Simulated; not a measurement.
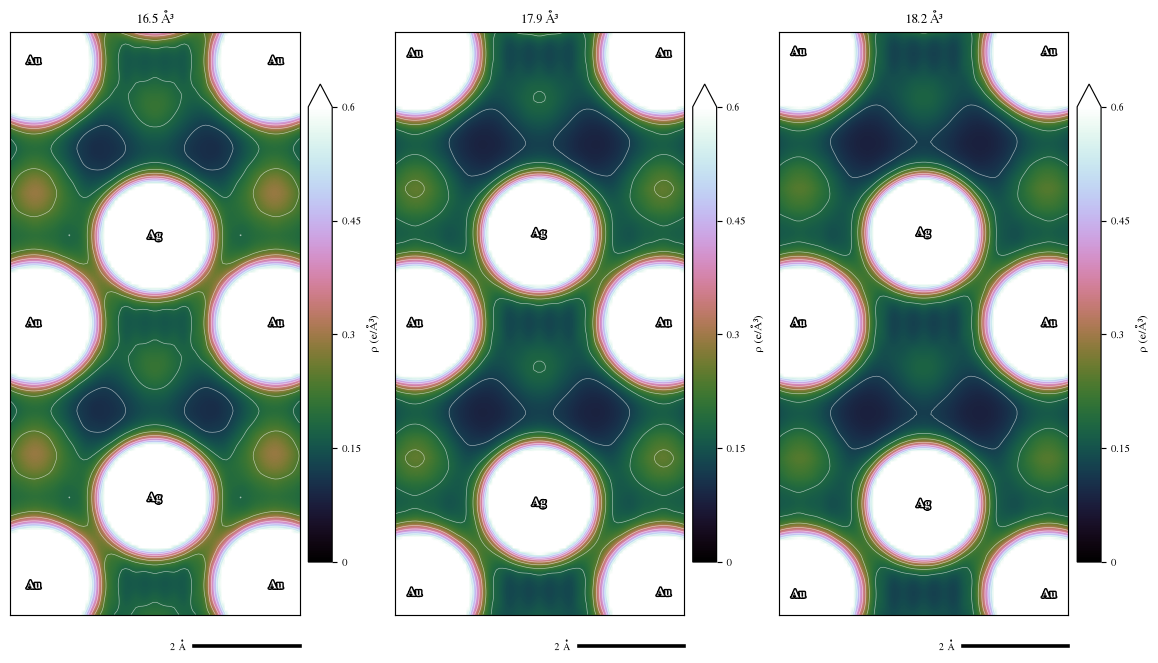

AgAu. The valence pseudo-density of cells scaled evenly to different volumes (given per atom above each panel), on the (110) plane of each (indices in the axes of the cell below), at one length scale and on one colour scale.

A structure from a database of computed crystals, not necessarily the ambient phase.

Method: Kohn-Sham DFT of a periodic cell, r2SCAN, built-in PAW.

The density is the valence pseudo-density of a PAW calculation; it isn't the true density close to the nuclei.

The largest cell:

```cif
data_structure
_symmetry_space_group_name_H-M 'P 1'
_symmetry_Int_Tables_number 1
_cell_length_a 2.9927
_cell_length_b 2.9927
_cell_length_c 4.7890
_cell_angle_alpha 90.000
_cell_angle_beta 90.000
_cell_angle_gamma 120.000
_cell_volume 37.15
loop_
_atom_site_label
_atom_site_type_symbol
_atom_site_fract_x
_atom_site_fract_y
_atom_site_fract_z
_atom_site_occupancy
Au1 Au 0.66667 0.33333 0.00000 1
Ag1 Ag 0.00000 0.00000 0.50000 1
```

| volume (Å³/atom) | Ag–Au contact in the plane (Å) | ρ at its midpoint (e/Å³) | pressure (GPa) | 
| --- | --- | --- | --- |
| 16.47 | 2.837 | 0.270 | 8.7 | 
| 17.17 | 2.877 | ? | ? | 
| 17.87 | 2.915 | 0.233 | −2.6 | 
| 18.22 | 2.934 | 0.225 | −4.6 | 
| 18.57 | 2.953 | 0.217 | −6.4 | 

What values belong in the row with question marks?

Over the known rows ln ρ falls by 1.88 per Å of Ag–Au distance (a least-squares line), which gives 0.250 e/Å³ at 2.877 Å; the calculation gives 0.250 e/Å³. For the pressure, a straight line in volume between the neighbouring rows gives 3.0 GPa; the calculation gives 2.3, lower because pressure rises ever faster on compression.

Timing: 5 timed runs behind this (r2SCAN single point; inputs of 2 atoms) needed 7.6 to 9.5 s of wall time each (median 7.8 s), on one thread of Intel Xeon at 2.3 GHz. Launch command: `dft run input.yaml --threads 1 --pin off --max-ram 3584MiB --backend cpu --events-out ev --progress --plain --runs-dir out`. The hosts were shared, so the times are rough. The program was a development build.
